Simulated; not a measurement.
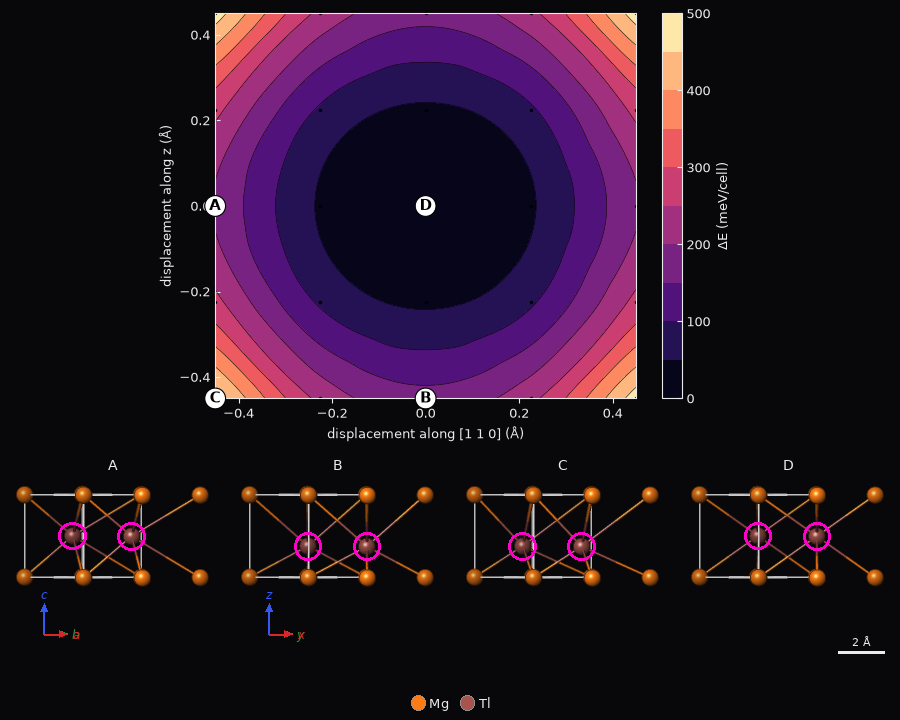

Crystalline MgTl (Pm-3m): the Tl atom (one in each cell of 2 atoms) is moved over the plane of the Cartesian directions [1 1 0] and z, all else fixed. The map is interpolated between the computed points (dots). The lettered frames are marked on it. Style: ball-and-stick. Shown: the cell of the calculation, repeated 2 × 1 × 1 with one cell outlined, nearly along the normal of the scanned plane. The ringed atoms are those of the scanned coordinates.

All numbers below come from DFT PBEsol, scalar-relativistic, plane waves, PAW. Set-up: plane-wave cutoff 420 eV; k-point mesh 14 × 14 × 14; occupations gaussian; smearing width 0.15 eV; no spin polarisation. Energies (free energies at the smearing named) are counted from the cell as listed in its source, which wasn't relaxed.

### What does the map show?

In pairs of (displacement along [1 1 0] (Å); displacement along z (Å)): the lowest computed point lies at (0.000, 0.000) (0 meV/cell), the highest at (−0.450, −0.450), (0.450, 0.450), (0.450, −0.450), (−0.450, 0.450) (476 meV/cell).  Over the ranges scanned the energy rises by about as much along both axes. The frames lie at A (−0.450, 0.000): 194 meV/cell, B (0.000, −0.450): 168 meV/cell, C (−0.450, −0.450): 476 meV/cell, D (0.000, 0.000): 0 meV/cell.

The computed points:

Rows: displacement along [1 1 0] (Å); columns: displacement along z (Å); values in meV/cell.

```tsv
	−0.450	−0.225	0.000	0.225	0.450
−0.450	476	265	194	265	476
−0.225	237	94	44	94	237
0.000	168	43	0	43	168
0.225	237	94	44	94	237
0.450	476	265	194	265	476
```

Run times: 9 of the runs behind this (PBEsol single point; inputs of 2 atoms) took 4.9 to 70 s of wall time each (median 41 s), on one thread of Arm Neoverse V1. Launch command: `dft run input.yaml --threads 1 --pin off --max-ram 2560MiB --backend cpu --events-out ev --progress --plain --runs-dir out`. The hosts were shared with other jobs. The program was a development build.
